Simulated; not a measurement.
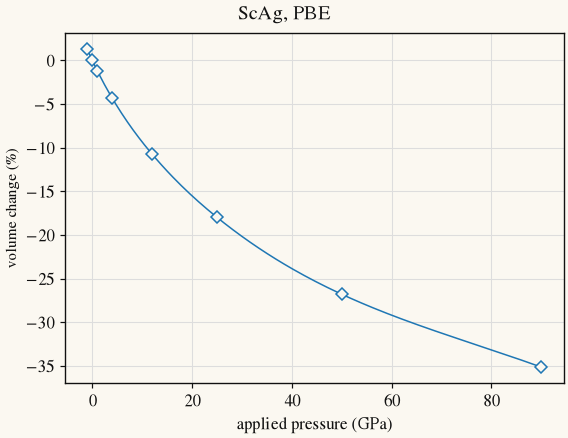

The figure shows the volume change against applied pressure for ScAg, space group Pm-3m (No. 221).

Cell as given: a = 3.437 Å, b = 3.437 Å, c = 3.437 Å, α = 90.00°, β = 90.00°, γ = 90.00°; 2 atoms.

Calculation: volume, enthalpy and cell of a crystal along a series of hydrostatic pressures at zero temperature, keeping its symmetry; changes are against the given cell; the k mesh follows the cell and the gap; plane waves with PAW datasets, Γ-centred k mesh. Level: PBE, no spin polarisation.

```
                        setting     value
                    wave cutoff    420 eV
                    occupations  Gaussian
        k mesh at zero pressure  12×12×12
smearing width at zero pressure    0.1 eV
```

Tabulate the plotted points.

```tsv
applied pressure (GPa)	volume change (%)
-1	1.27
0	0.00
1	-1.19
4	-4.34
12	-10.75
25	-17.98
50	-26.79
90	-35.14
```

Caveats: far from the equilibrium volume.

Timing: 8 timed runs behind this (inputs of 2 atoms) needed 14 to 24 s of wall time each (median 16 s), on one thread of Arm Neoverse V1 (where recorded). For example: PBE cell relaxation, 18 s. Some hosts were shared, and the program was a development build.
